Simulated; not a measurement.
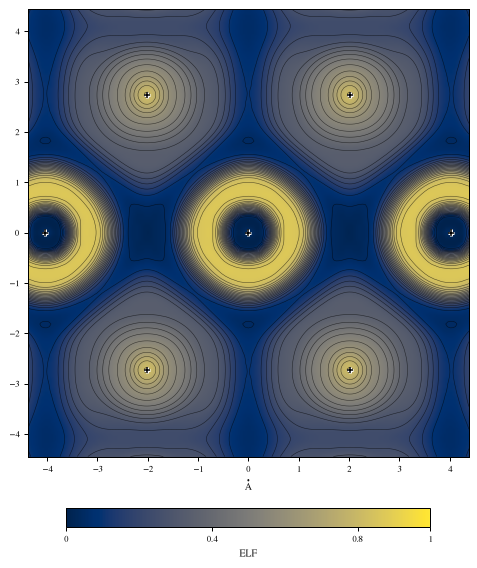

The ELF on a plane through atoms (crosses mark nuclei in the plane).

These are results of DFT LDA, scalar-relativistic, plane waves, PAW, not measurements.

Candidates:
A. BaAu2, a = 4.74 Å, b = 4.74 Å, c = 4.03 Å, α = 90.00°, β = 90.00°, γ = 120.00°. Space group P6/mmm.
B. Sn2Pt, a = 6.41 Å, b = 6.41 Å, c = 6.41 Å, α = 90.00°, β = 90.00°, γ = 90.00°. Space group Fm-3m.
C. TiZn3, a = 3.63 Å, b = 3.63 Å, c = 3.63 Å, α = 90.00°, β = 90.00°, γ = 90.00°. Space group Pm-3m; computed pressure about 25 GPa in this cell; computed without spin polarisation.

### Which candidate gave the map?

Candidate A: BaAu2 on the (110) plane of the conventional cell, which holds Ba and Au. Ba–Au (3.40 Å): the ELF is about 0.10 at the midpoint (no localised pair shows between them).

Timing: 3 timed runs behind this (LDA cell relaxation; inputs of 3 to 4 atoms) took 26 to 91 s of wall time each, on one thread of Arm Neoverse V1 or Arm Neoverse V2. The hosts were shared with other jobs. The program was a development build.
